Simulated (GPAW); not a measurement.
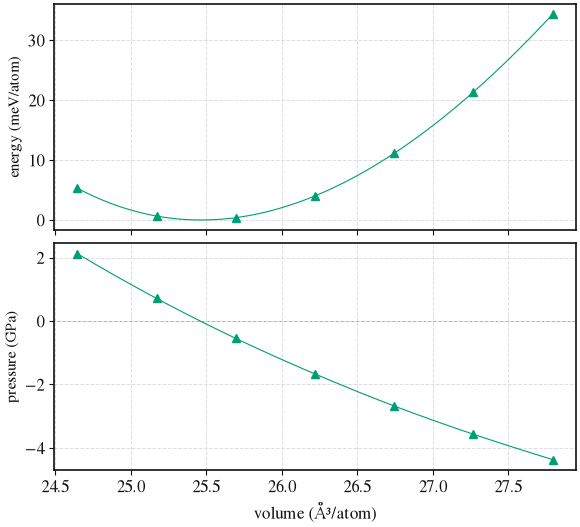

The plot gives the computed energy and pressure against volume for PrSn₃, space group Pm-3m (No. 221).

Starting cell:
```yaml
crystal:
  lattice:
    - [4.71600, 0.00000, 0.00000]
    - [0.00000, 4.71600, 0.00000]
    - [0.00000, 0.00000, 4.71600]
  atoms:
    - { symbol: Pr, position: [0.00000, 0.00000, 0.00000] }
    - { symbol: Sn, position: [0.50000, 0.50000, 0.00000] }
    - { symbol: Sn, position: [0.50000, 0.00000, 0.50000] }
    - { symbol: Sn, position: [0.00000, 0.50000, 0.50000] }
```

Calculation (GPAW 26.7.0): PAW DFT in plane waves, on a grid or in atomic orbitals, collinear spins; energies at scaled volumes of the given cell, shape and fractions fixed, counted from the fit's minimum, third-order Birch-Murnaghan fit. Level: PBE with D3, collinear spin.

| setting | value |
| --- | --- |
| k mesh | 4×4×4 |
| occupations | Fermi–Dirac |
| smearing width | 0.05 eV |
| potentials | GPAW PAW data sets (gpaw data 1.2.1) |
| wave cutoff | 800 eV |
| program settings | basis pw |

Give the fitted equation-of-state parameters.

Answer. A third-order Birch–Murnaghan fit gives V0 = 25.47 Å³/atom, B0 = 60.8 GPa and B′ = 4.6.

Read off the course of the pressure.

Answer. It falls from 2.12 GPa at volume 24.65 Å³/atom to −4.37 GPa at 27.80 Å³/atom, and changes sign near 25.47 Å³/atom.

Limits of the calculation: coarse k mesh; compensation charges of f shells cut short; may lie on a higher state.

Time and hardware: the PBE+D3 equation of state behind this (4 atoms in its input) took 18 min of wall time on one thread of Arm Neoverse V1. The host was shared with other jobs.
